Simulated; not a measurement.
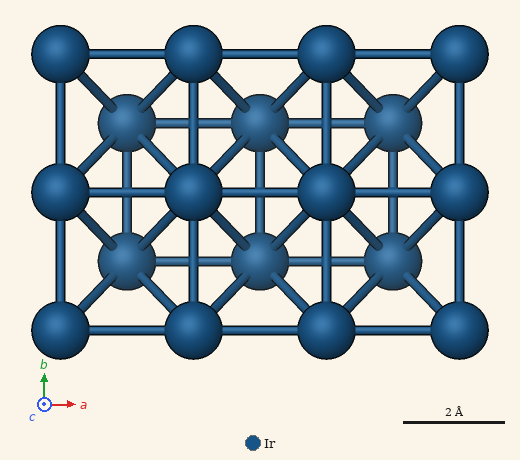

This is the input geometry for a relaxation of solid Ir (set up in Immm). The picture is a ball-and-stick view of the cell of the calculation, repeated 3 × 2 × 1 with one cell outlined, seen along the c axis.

Case: uniaxial strain along a of -3.0 %; b, c and atoms relaxed.

These are results of DFT PBE, scalar-relativistic, plane waves, PAW, not measurements.

The input:
```yaml
crystal:
  lattice:
    - [1.8772665207, 1.8772665207, 0.0]
    - [-1.9498412573, 1.9498412573, 0.0]
    - [0.0, 0.0, 3.8996825147]
  atoms:
    - { symbol: Ir, position: [0.0, 0.0, 0.0] }
    - { symbol: Ir, position: [0.5, 0.5, 0.5] }
basis:
  ecutwfc: 420
kpoints:
  mp_grid: { grid: [18, 18, 14] }
hamiltonian:
  xc: pbe
scf:
  occupations: { method: gaussian, width: 0.1 }
output:
  forces: true
  stress: true
  eigenvalues: true
relax:
  adjacent_minimum: "off"
  f_tol: 0.008
  max_steps: 40
  cell: { stress_tol: 0.015, fix: [a, angles] }
```

Run as
```bash
dft run input.yaml --threads 1 --pin off --max-ram 2560MiB --backend cpu --events-out ev --progress --plain --runs-dir out
```

> What does the optimiser find from here?

The atoms keep their places relative to the cell (all moves are under 0.005 Å). The volume changes by −0.1 %, with a unchanged at 2.655 Å, b 2.757 → 2.746 Å (−0.4 %), c 3.900 → 3.912 Å (+0.3 %). Near-neighbour distances that change, for instance: Ir1–Ir1 2.757 → 2.746 Å. The space group stays Immm (No. 71). The energy falls by 0.5 meV per atom in 2 accepted moves (4 points after the start). All forces vanish by symmetry, so only the cell relaxes. Pressure: 6.29 GPa at the start and 6.68 GPa at the end. The line search rejected the trial step at point 1 of the run, counted from 0. The SCF was repeated once at an unchanged geometry on a basis and grid sized afresh for the cell, which shifted the energy by less than 0.05 meV per atom at most.

Step by step:

```
step  E − E(0), meV/atom  pressure, GPa  volume, Å³/atom                      note
   0                0.00           6.29           14.274                          
   1                0.47           7.53           14.223                  rejected
   2               -0.51           6.65           14.258                          
   3               -0.51           6.68           14.257                          
   4               -0.50           6.68           14.257  same geometry, new basis
```

A run of the PBE cell relaxation behind this (2 atoms in its input) took 1.7 min of wall time on one thread of Arm Neoverse V2, with a peak memory of 0.65 GiB. The host was shared, so the time is rough. The program was a development build.
